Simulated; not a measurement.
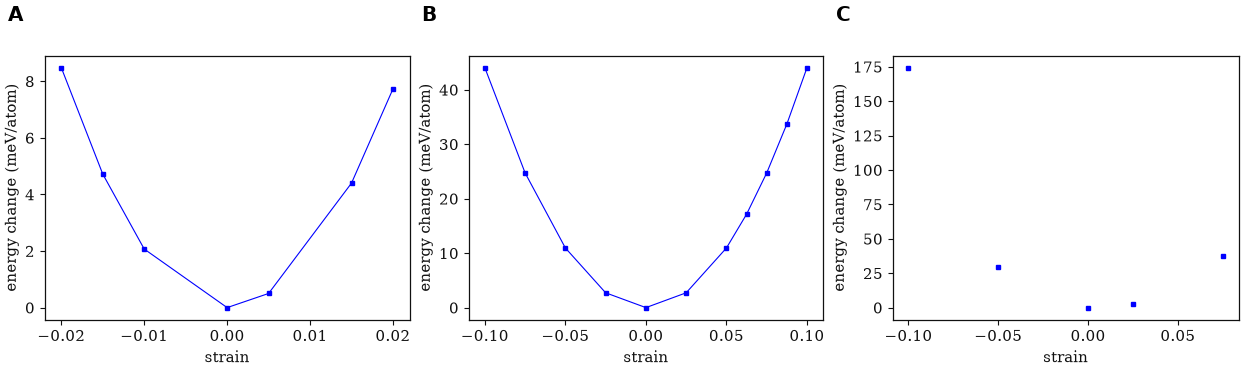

Each panel shows the energy change against strain for one of these solids: ScAl₃, Pm-3m (No. 221), 17.0 Å³/atom, strain pattern [0, 0, 0, 1, 0, 0]; Ta₂N, P-3m1 (No. 164), 13.3 Å³/atom, strain pattern [0, 1, 0, 0, 0, 0]; TaRu, Pm-3m (No. 221), 15.7 Å³/atom, strain pattern [0, 1, 0, 0, 0, 0].

Calculation: homogeneous strain of a crystal along one Voigt pattern with engineering shear, fractional coordinates fixed, by plane-wave density functional theory with PAW datasets, free energies less that of the undisturbed cell, pressure positive in compression; scalar-relativistic. Level: r2SCAN, no spin polarisation.

> Match the panels to the solids.

A is Ta₂N (energy change from 0.00 meV/atom to 8.48 meV/atom); B is ScAl₃ (energy change from 0.00 meV/atom to 44.05 meV/atom); C is TaRu (energy change from 0 meV/atom to 174 meV/atom).

For Ta₂N, limits of the calculation: no spin polarisation, a magnetic state may lie lower.

Run times: 19 of the runs behind this (r2SCAN single point; inputs of 2 to 4 atoms) needed 9.4 s to 2.9 min of wall time each (median 91 s), on 1 to 2 threads of Arm Neoverse V2 or Intel Xeon at 2.5 GHz (Skylake/Cascade Lake). The hosts were shared, and the program was a development build.
